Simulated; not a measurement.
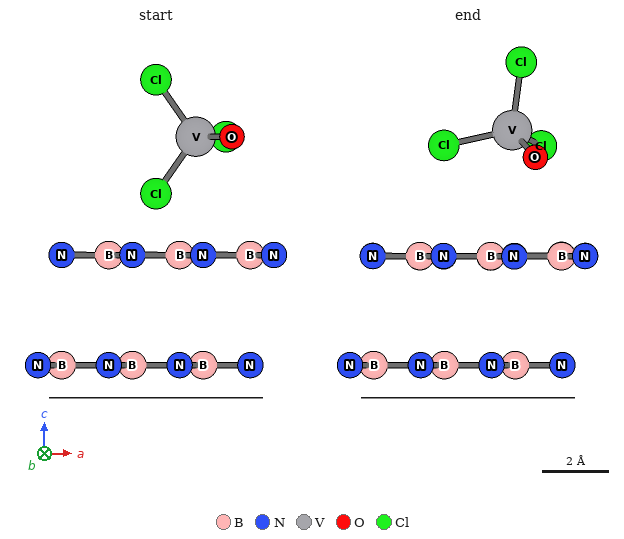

The structure of a slab of composition VB18N18Cl3O (cut from the P6_3/mmc phase) before (left) and after (right) a constrained relaxation, at one scale.

Style: ball-and-stick. Shown: the cell of the calculation, outlined in the plane, without the vacuum (origin shifted), along the b axis.

Case: 1 VOCl3 a cell, upright, over a hollow B-N site. The slab is the (0 0 1) face of BN with VOCl3 on it. 18 atoms are held fixed.

Level of theory: DFT PBE+D3(BJ), scalar-relativistic, plane waves, PAW. (plane-wave cutoff 420 eV; k-point mesh 3 × 3 × 1; occupations gaussian; smearing width 0.05 eV; no spin polarisation; dipole correction; atoms relaxed in a fixed cell; force threshold 0.04 eV/Å; at most 100 steps)

> Summarise the run.

The energy falls by 2.944 eV per cell of the calculation in 16 accepted moves (17 points after the start). Largest force component: 7.9 eV/Å at the start, 0.033 eV/Å at the end. The line search rejected the trial step at point 13 of the run, counted from 0. The forces were under the threshold at step 11 (counted from 0), but the run went on from there. The largest move is that of a Cl atom, 1.77 Å at 72° to the normal (+c side). By element the largest moves are Cl 1.77 Å, O 0.70 Å, V 0.29 Å, N 0.06 Å, B 0.06 Å. The cell doesn't change. Among the contacts that change: Cl–N 2.372 → 4.020 Å, B–Cl 2.374 → 3.906 Å, Cl–N 2.372 → 3.629 Å, B–Cl 2.374 → 3.475 Å. The run took 3 min on 4 threads of AMD EPYC 9R45 96-Core Processor (Zen 5) (shared host), peak memory 3.5 GiB.

Limits of the set-up: the periodic images lie only 7.5 Å apart, so the values are limited by the cell's size.
